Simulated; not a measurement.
## Energy of NiGe along a shift of atoms along one path

System: NiGe (Pmc2₁, 8 atoms in the cell).
Method: DFT PBEsol, scalar-relativistic, plane waves, PAW, no spin polarisation.

The 5 runs differ only in the geometry, by a shift of atoms along one path in a fixed cell. The shift s is measured from run 3: Ni1 moves along the Cartesian direction (1.00, 0.00, 0.00), and Ni2, Ni3 and Ni4 with it in fixed proportion. The structure derives from an entry of the Crystallography Open Database.

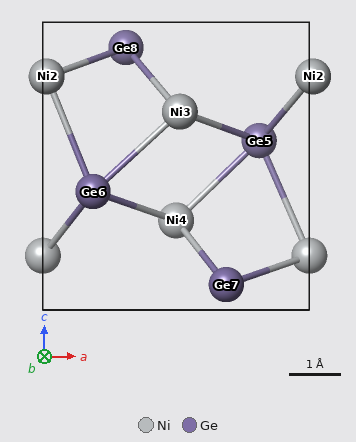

Figure 1. The structure of run 3 (ball-and-stick view of the cell of the calculation, along the b axis; atoms are numbered from 1 in the order of the input). An atom can appear more than once, as a periodic image.

### Input of run 3
```yaml
crystal:
  lattice:
    - [5.3107947876, 0.0, 0.0]
    - [0.0, 3.4400167648, 0.0]
    - [0.0, 0.0, 5.7392574988]
  atoms:
    - { symbol: Ni, position: [1.0000476238, 0.75, 0.1888713156] }
    - { symbol: Ni, position: [0.0140745562, 0.25, 0.8111286844] }
    - { symbol: Ni, position: [0.5140745562, 0.25, 0.6888713156] }
    - { symbol: Ni, position: [0.5000476238, 0.75, 0.3111286844] }
    - { symbol: Ge, position: [0.8116425502, 0.75, 0.5883967035] }
    - { symbol: Ge, position: [0.1883574498, 0.25, 0.4116032965] }
    - { symbol: Ge, position: [0.6883574498, 0.25, 0.0883967035] }
    - { symbol: Ge, position: [0.3116425502, 0.75, 0.9116032965] }
basis:
  ecutwfc: 420
kpoints:
  mp_grid: { grid: [8, 12, 8] }
hamiltonian:
  xc: pbesol
scf:
  occupations: { method: gaussian, width: 0.15 }
output:
  forces: true
  stress: true
  eigenvalues: true
```

Command:
```bash
dft run input.yaml --threads 2 --pin off --max-ram 5120MiB --backend cpu --events-out ev --progress --plain --runs-dir out
```

Run 2 differs from it as follows:
```diff
-    - { symbol: Ni, position: [1.0000476238, 0.75, 0.1888713156] }
-    - { symbol: Ni, position: [0.0140745562, 0.25, 0.8111286844] }
-    - { symbol: Ni, position: [0.5140745562, 0.25, 0.6888713156] }
-    - { symbol: Ni, position: [0.5000476238, 0.75, 0.3111286844] }
+    - { symbol: Ni, position: [0.9953402305, 0.75, 0.1888713156] }
+    - { symbol: Ni, position: [0.0093671629, 0.25, 0.8111286844] }
+    - { symbol: Ni, position: [0.5093671629, 0.25, 0.6888713156] }
+    - { symbol: Ni, position: [0.4953402305, 0.75, 0.3111286844] }
```

### Results, with one run withheld

| run | shift s of Ni1 (Å) | free energy per atom, from the lowest run given (meV) | pressure (GPa) | force along the path (eV/Å) |
| --- | --- | --- | --- | --- |
| 1 | −0.1375 | 15.34 | 0.75 | 2.858 |
| 2 | −0.0250 | ? | ? | ? |
| 3 | 0.0000 | 0.00 | 0.10 | −1.070 |
| 4 | 0.0250 | 4.46 | 0.29 | −1.784 |
| 5 | 0.0375 | 7.53 | 0.42 | −2.142 |

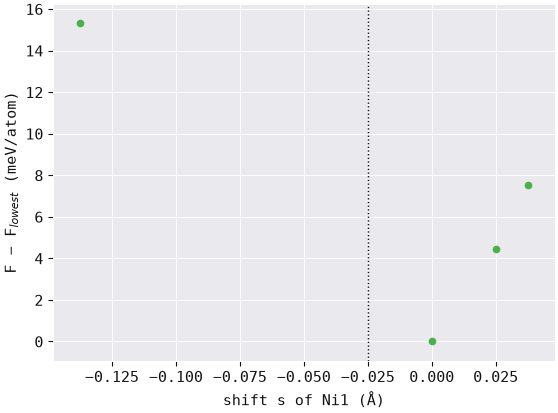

Figure 2. Free energy per atom of the runs given; the dotted line marks run 2.

Estimate the energy of run 2 from the others.

A quadratic polynomial in the coordinate, fitted to the 4 runs given, misses them by under 0.01 meV per atom. With x = s + 0.0188, it reads F = −1.8862 + 66.745 x + 1784.9 x² (meV per atom). At run 2 it gives −2.23 meV per atom, and the run itself gives −2.23. The slope of the fit gives a force −dF/ds of −0.357 eV/Å along the path (summed over the atoms that move), and the printed forces give −0.357 eV/Å. The fit has its minimum at s = −0.0375 Å.

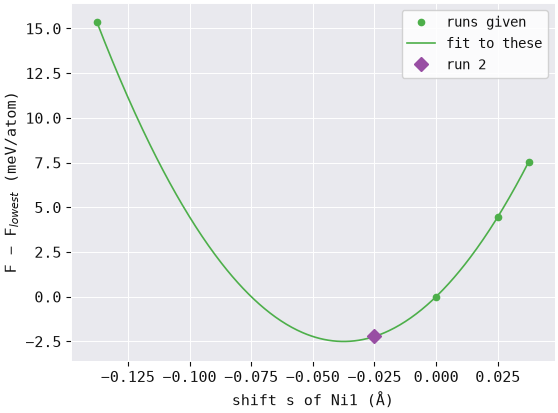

Figure 3. The fit and the withheld run.

### Output, shortened to warnings, some set-up lines, iterations and results (run 2)
```
Basis set: ecut = 420 eV, 2045 PW (Γ), exchange–correlation on 72×48×80 points (8 copies of the dense FFT grid, shifted against one another)
Symmetry: 4 space group operations
k-points: 175 of 768 (time reversal used)
Initial density: superposition of atomic densities (neutral atoms: chi_scale 0, normalization atom), corrected by the library's trained network
[...]
SCF iter   1: F=—  HF=-40236.896261 eV  |F-HF|=—  |Δ(HF+E_count)|=         —  Δρ=1.94e-2  dr2=2.33e-1  ethr=1.77e-3  ⟨swp⟩=5.2  Hψ=43135  notcnv=0  defer=163
SCF iter   2: F=—  HF=-40236.866671 eV  |F-HF|=—  |Δ(HF+E_count)|=   2.96e-2  Δρ=5.25e-3  dr2=2.01e-2  ethr=1.82e-4  ⟨swp⟩=2.9  Hψ=25139  notcnv=0  defer=307
SCF iter   3: F=—  HF=-40236.864341 eV  |F-HF|=—  |Δ(HF+E_count)|=   2.33e-3  Δρ=1.37e-3  dr2=1.76e-3  ethr=1.57e-5  ⟨swp⟩=1.1  Hψ=12679  notcnv=0  defer=307
SCF iter   4: F=—  HF=-40236.864012 eV  |F-HF|=—  |Δ(HF+E_count)|=   3.28e-4  Δρ=2.47e-4  dr2=8.44e-5  ethr=1.38e-6  ⟨swp⟩=2.5  Hψ=21383  notcnv=0  defer=307
SCF iter   5: F=—  HF=-40236.864035 eV  |F-HF|=—  |Δ(HF+E_count)|=   2.21e-5  Δρ=1.56e-4  dr2=1.67e-5  ethr=6.59e-8  ⟨swp⟩=2.0  Hψ=21356  notcnv=0  defer=307
SCF iter   6: F=—  HF=-40236.864035 eV  |F-HF|=—  |Δ(HF+E_count)|=   1.14e-7  Δρ=4.61e-5  dr2=3.04e-6  ethr=1.31e-8  ⟨swp⟩=2.0  Hψ=16096  notcnv=0  defer=307
SCF iter   7: F=—  HF=-40236.864034 eV  |F-HF|=—  |Δ(HF+E_count)|=   6.77e-7  Δρ=1.38e-5  dr2=3.27e-7  ethr=2.38e-9  ⟨swp⟩=2.1  Hψ=16956  notcnv=0  defer=307
SCF iter   8: F=-40236.864034 eV  HF=-40236.864034 eV  |F-HF|=3.73e-9  |Δ(HF+E_count)|=   7.45e-8  Δρ=2.99e-6  dr2=9.94e-9  ethr=7.81e-11  ⟨swp⟩=8.7  Hψ=58646  notcnv=0
SCF 1 converged in 8 iterations: F = -40236.864034 eV  dr2 = 9.94e-9
SCF converged after 8 iterations
Free energy (F): -40236.864034 eV
Harris-Foulkes:  -40236.864034 eV  (|F-HF|=3.73e-9)
Internal energy: -40236.837430 eV  (E = F + TS)
E sigma→0 (E₀):  -40236.850732 eV
Entropy (-TS):   -0.026604 eV (-3.326 meV/atom)
Fermi energy:    15.811018 eV
--- Per-component energies (eV) ---
  E_band       = -1532.690642
  E_kinetic    = 1594.027030
  E_local      = -23212.744239  (includes V_loc(G=0)·N_el)
  E_nonlocal   = 4235.376523
  E_hartree    = 9960.604324
  E_xc         = -644.291285
  E_vxc        = -704.962524  (∫ρ·V_xc dr)
  E_paw        = -14306.484533  (= ΣΔE_a)
  E_vpaw       = -3365.602588  (= ΣTr[D̂ρ^β])
  E_aug_tail   = 0.003346  (compensation charges beyond the density's cutoff)
  E_ewald      = -17867.789498
  E_core_change = 4.460900  (= ΣΔE_core)
  E_smearing   = -0.026604  (= −TS)
  E_closure    = 0.000000  (closes the sum)
  Σ components = -40236.864034   (vs F -40236.864034, Δ=0.00e0)
--- Forces (eV/Å), atoms counted from 1 ---
  atom   1  Ni    -0.08810527     0.00000000     0.01724720
  atom   2  Ni    -0.09015980     0.00000000     0.00034511
  atom   3  Ni    -0.09015980     0.00000000    -0.00034511
  atom   4  Ni    -0.08810527     0.00000000    -0.01724720
  atom   5  Ge     0.07971301    -0.00000000     0.03903708
  atom   6  Ge     0.09855198    -0.00000000     0.03371134
  atom   7  Ge     0.09855198     0.00000000    -0.03371134
  atom   8  Ge     0.07971301     0.00000000    -0.03903708
  max |Σ_I F_I| component: 1.70e-7 eV/Å
--- Stress (GPa, compression-positive) ---
       -0.016351       0.000000       0.000000
        0.000000       0.120936       0.000000
        0.000000       0.000000      -0.103455
  P = ⅓ Tr σ = 0.0004 GPa (0.004 kbar)
```

Notes: The run has no spin polarisation, so a magnetic state may lie lower.

Timing: 5 timed runs behind this (PBEsol single point; inputs of 8 atoms) needed 20 to 21 s of wall time each (median 21 s), on 2 threads of AMD EPYC 9R45 (Zen 5). The hosts were shared, so the times are rough. The program was a development build.
